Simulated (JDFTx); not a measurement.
**Run report: CsSnI$_{3}$, band-structure run**

The run: band-structure run of CsSnI$_{3}$ (Pm-3m, 5 atoms in the cell). Method and program: Kohn-Sham DFT of a periodic cell, LDA, PseudoDojo-SR-LDA-0.4.1-standard, no spin polarisation (JDFTx 1.7.0 (patched build)).

The structure derives from an entry of the Crystallography Open Database.

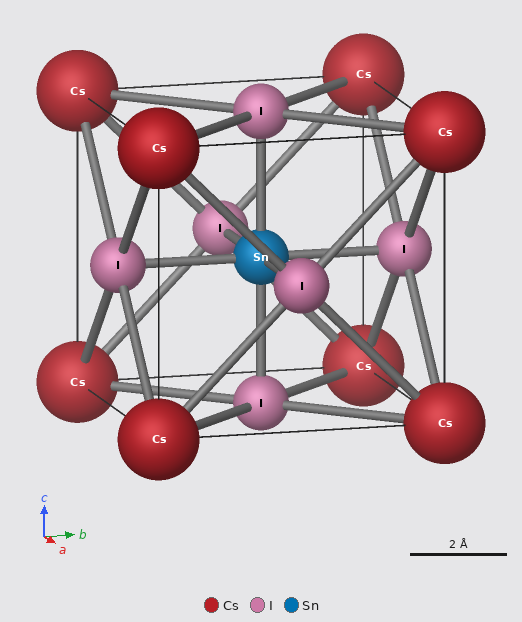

The structure as given in the input (ball-and-stick view of the cell of the calculation, seen slightly off an axis).

Summary:

```csv
quantity,value
outcome,converged
space group (tolerance 0.01 Å),Pm-3m (221)
electrons treated,44
Fermi energy of the self-consistent step,3.971 eV
gap on the band path,0.20 eV
hardware,"2 threads of Arm Neoverse V2, 24 GiB of memory available, shared host"
wall time,2.4 min (CPU time 4.5 min)
peak memory,0.55 GiB
```

Notes on the run: WARNING: large normalization error in atomic orbital 2s (integral: 0.969179). Points of doubt noted for this run: coarse mesh. The k-point mesh is coarse for a cell of this size, so the results may not be converged.

Input file:
```
lattice \
   11.7270734116     0.0000000000     0.0000000000 \
    0.0000000000    11.7270734116     0.0000000000 \
    0.0000000000     0.0000000000    11.7270734116
coords-type Cartesian
ion Cs     0.0000000000     0.0000000000     0.0000000000 1
ion I      5.8635367058     5.8635367058     0.0000000000 1
ion I      5.8635367058     0.0000000000     5.8635367058 1
ion I      0.0000000000     5.8635367058     5.8635367058 1
ion Sn     5.8635367058     5.8635367058     5.8635367058 1

ion-species pseudo/Cs.upf
ion-species pseudo/I.upf
ion-species pseudo/Sn.upf
elec-cutoff 36 288
elec-ex-corr lda-PW
elec-smearing Fermi 0.0018374661
elec-n-bands 30
electronic-minimize nIterations 30 energyDiffThreshold 1e-06
davidson-band-ratio 1.3
forces-output-coords Cartesian
include path.kpoints
symmetries none
fix-electron-density run.$VAR

dump-name bands.$VAR
dump End Ecomponents EigStats BandEigs Kpoints Forces
```

File path.kpoints:
```
kpoint +0.0000000000 +0.0000000000 +0.0000000000 0.020000000000
kpoint +0.0000000000 +0.0833333333 +0.0000000000 0.020000000000
kpoint +0.0000000000 +0.1666666667 +0.0000000000 0.020000000000
kpoint +0.0000000000 +0.2500000000 +0.0000000000 0.020000000000
kpoint +0.0000000000 +0.3333333333 +0.0000000000 0.020000000000
kpoint +0.0000000000 +0.4166666667 +0.0000000000 0.020000000000
kpoint +0.0000000000 +0.5000000000 +0.0000000000 0.020000000000
kpoint +0.0833333333 +0.5000000000 +0.0000000000 0.020000000000
kpoint +0.1666666667 +0.5000000000 +0.0000000000 0.020000000000
kpoint +0.2500000000 +0.5000000000 +0.0000000000 0.020000000000
kpoint +0.3333333333 +0.5000000000 +0.0000000000 0.020000000000
kpoint +0.4166666667 +0.5000000000 +0.0000000000 0.020000000000
kpoint +0.5000000000 +0.5000000000 +0.0000000000 0.020000000000
kpoint +0.4444444444 +0.4444444444 +0.0000000000 0.020000000000
kpoint +0.3888888889 +0.3888888889 +0.0000000000 0.020000000000
kpoint +0.3333333333 +0.3333333333 +0.0000000000 0.020000000000
kpoint +0.2777777778 +0.2777777778 +0.0000000000 0.020000000000
kpoint +0.2222222222 +0.2222222222 +0.0000000000 0.020000000000
kpoint +0.1666666667 +0.1666666667 +0.0000000000 0.020000000000
kpoint +0.1111111111 +0.1111111111 +0.0000000000 0.020000000000
kpoint +0.0555555556 +0.0555555556 +0.0000000000 0.020000000000
kpoint +0.0000000000 +0.0000000000 +0.0000000000 0.020000000000
kpoint +0.0454545455 +0.0454545455 +0.0454545455 0.020000000000
kpoint +0.0909090909 +0.0909090909 +0.0909090909 0.020000000000
kpoint +0.1363636364 +0.1363636364 +0.1363636364 0.020000000000
kpoint +0.1818181818 +0.1818181818 +0.1818181818 0.020000000000
kpoint +0.2272727273 +0.2272727273 +0.2272727273 0.020000000000
kpoint +0.2727272727 +0.2727272727 +0.2727272727 0.020000000000
kpoint +0.3181818182 +0.3181818182 +0.3181818182 0.020000000000
kpoint +0.3636363636 +0.3636363636 +0.3636363636 0.020000000000
kpoint +0.4090909091 +0.4090909091 +0.4090909091 0.020000000000
kpoint +0.4545454545 +0.4545454545 +0.4545454545 0.020000000000
kpoint +0.5000000000 +0.5000000000 +0.5000000000 0.020000000000
kpoint +0.4500000000 +0.5000000000 +0.4500000000 0.020000000000
kpoint +0.4000000000 +0.5000000000 +0.4000000000 0.020000000000
kpoint +0.3500000000 +0.5000000000 +0.3500000000 0.020000000000
kpoint +0.3000000000 +0.5000000000 +0.3000000000 0.020000000000
kpoint +0.2500000000 +0.5000000000 +0.2500000000 0.020000000000
kpoint +0.2000000000 +0.5000000000 +0.2000000000 0.020000000000
kpoint +0.1500000000 +0.5000000000 +0.1500000000 0.020000000000
kpoint +0.1000000000 +0.5000000000 +0.1000000000 0.020000000000
kpoint +0.0500000000 +0.5000000000 +0.0500000000 0.020000000000
kpoint +0.0000000000 +0.5000000000 +0.0000000000 0.020000000000
kpoint +0.5000000000 +0.5000000000 +0.0000000000 0.020000000000
kpoint +0.5000000000 +0.5000000000 +0.0833333333 0.020000000000
kpoint +0.5000000000 +0.5000000000 +0.1666666667 0.020000000000
kpoint +0.5000000000 +0.5000000000 +0.2500000000 0.020000000000
kpoint +0.5000000000 +0.5000000000 +0.3333333333 0.020000000000
kpoint +0.5000000000 +0.5000000000 +0.4166666667 0.020000000000
kpoint +0.5000000000 +0.5000000000 +0.5000000000 0.020000000000
```

Launched with:
```bash
jdftx -c 2 -i bands.in -o bands.out
```

Output:
```
*************** JDFTx 1.7.0 (patched build) ***************

Input parsed successfully to the following command list (including defaults):
[... the input with its defaults ...]

---------- Initializing the Grid ----------
R =
[      11.7271            0            0  ]
[            0      11.7271            0  ]
[            0            0      11.7271  ]
unit cell volume = 1612.76
G =
[   0.535785          0          0  ]
[          0   0.535785          0  ]
[          0          0   0.535785  ]
Minimum fftbox size, Smin = [  92  92  92  ]
Chosen fftbox size, S = [  96  96  96  ]

---------- Initializing tighter grid for wavefunction operations ----------
R =
[      11.7271            0            0  ]
[            0      11.7271            0  ]
[            0            0      11.7271  ]
unit cell volume = 1612.76
G =
[   0.535785          0          0  ]
[          0   0.535785          0  ]
[          0          0   0.535785  ]
Minimum fftbox size, Smin = [  64  64  64  ]
Chosen fftbox size, S = [  64  64  64  ]

---------- Exchange Correlation functional ----------
Initalized Slater LDA exchange.
Initalized Perdew-Wang LDA correlation.

---------- Setting up pseudopotentials ----------
Width of ionic core gaussian charges (only for fluid interactions / plotting) set to 0

Reading pseudopotential file 'pseudo/Cs.upf':
  'Cs' pseudopotential, 'SLA  PW   NOGX NOGC' functional
  Generated using ONCVPSP code by D. R. Hamann
  9 valence electrons, 3 orbitals, 8 projectors, 1001 radial grid points, with lMax = 3
    5S    l: 0   occupation:  2.0   eigenvalue: -0.988495
    5P    l: 1   occupation:  6.0   eigenvalue: -0.500015
    6S    l: 0   occupation:  1.0   eigenvalue: -0.081769
  WARNING: large normalization error in atomic orbital 2s (integral: 0.969179).
  Core radius for overlap checks: 2.04 bohrs.

Reading pseudopotential file 'pseudo/I.upf':
  'I' pseudopotential, 'SLA  PW   NOGX NOGC' functional
  Generated using ONCVPSP code by D. R. Hamann
  7 valence electrons, 2 orbitals, 6 projectors, 1001 radial grid points, with lMax = 2
    5S    l: 0   occupation:  2.0   eigenvalue: -0.648701
    5P    l: 1   occupation:  5.0   eigenvalue: -0.266021
  Core radius for overlap checks: 2.24 bohrs.

Reading pseudopotential file 'pseudo/Sn.upf':
  'Sn' pseudopotential, 'SLA  PW   NOGX NOGC' functional
  Generated using ONCVPSP code by D. R. Hamann
  14 valence electrons, 3 orbitals, 6 projectors, 1001 radial grid points, with lMax = 2
    4D    l: 2   occupation: 10.0   eigenvalue: -0.951956
    5S    l: 0   occupation:  2.0   eigenvalue: -0.397282
    5P    l: 1   occupation:  2.0   eigenvalue: -0.142135
  Core radius for overlap checks: 2.33 bohrs.

Initialized 3 species with 5 total atoms.

Folded 50 k-points by 1x1x1 to 50 k-points.

---------- Setting up k-points, bands, fillings ----------
No reducable k-points.
Computing the number of bands and number of electrons
Calculating initial fillings.
nElectrons:  44.000000   nBands: 30   nStates: 50

----- Setting up reduced wavefunction bases (one per k-point) -----
average nbasis = 16644.780 , ideal nbasis = 16638.596

---------- Setting up ewald sum ----------
Optimum gaussian width for ewald sums = 3.577706 bohr.
Real space sum over 729 unit cells with max indices [  4  4  4  ]
Reciprocal space sum over 2197 terms with max indices [  6  6  6  ]

---------- Allocating electronic variables ----------
Reading n from file 'run.n' ... done
Initializing wave functions:  linear combination of atomic orbitals
Note: number of bands (30) exceeds available atomic orbitals (26)

----------- Band structure minimization -------------
Minimization will be done independently for each quantum number.

---- Minimization of quantum number:     0  [ +0.0000000 +0.0000000 +0.0000000 ]  0.040000000 ----
BandDavidson: Iter:   0  Eband: -0.067158459916003
BandDavidson: Iter:   1  Eband: -0.101948279946920  dEband: -3.478982e-02
BandDavidson: Iter:   2  Eband: -0.115035661785857  dEband: -1.308738e-02
BandDavidson: Iter:   3  Eband: -0.121268931505546  dEband: -6.233270e-03
[... 859 lines of inner loops ...]
BandDavidson: Iter:  13  Eband: -0.128114141922114  dEband: -1.502993e-06
BandDavidson: Iter:  14  Eband: -0.128114986502081  dEband: -8.445800e-07
BandDavidson: Converged (dEband<1.000000e-06)
	FillingsUpdate:  mu: +0.145623667  nElectrons: 44.000000
WARNING: these k-points are no uniform mesh, so that mu and the fillings of partly filled bands are only those of these points: take mu from the calculation that made the density or potential.

Dumping 'bands.eigStats' ...
	eMin: -0.671263 at state 0 ( [ +0.000000 +0.000000 +0.000000 ] spin 0 )
	HOMO: +0.143395 at state 49 ( [ +0.500000 +0.500000 +0.500000 ] spin 0 )
	mu  : +0.145624
	LUMO: +0.150758 at state 49 ( [ +0.500000 +0.500000 +0.500000 ] spin 0 )
	eMax: +0.335651 at state 32 ( [ +0.500000 +0.500000 +0.500000 ] spin 0 )
	HOMO-LUMO gap: +0.007363
	Optical gap  : +0.007363 at state 49 ( [ +0.500000 +0.500000 +0.500000 ] spin 0 )
Done!
```
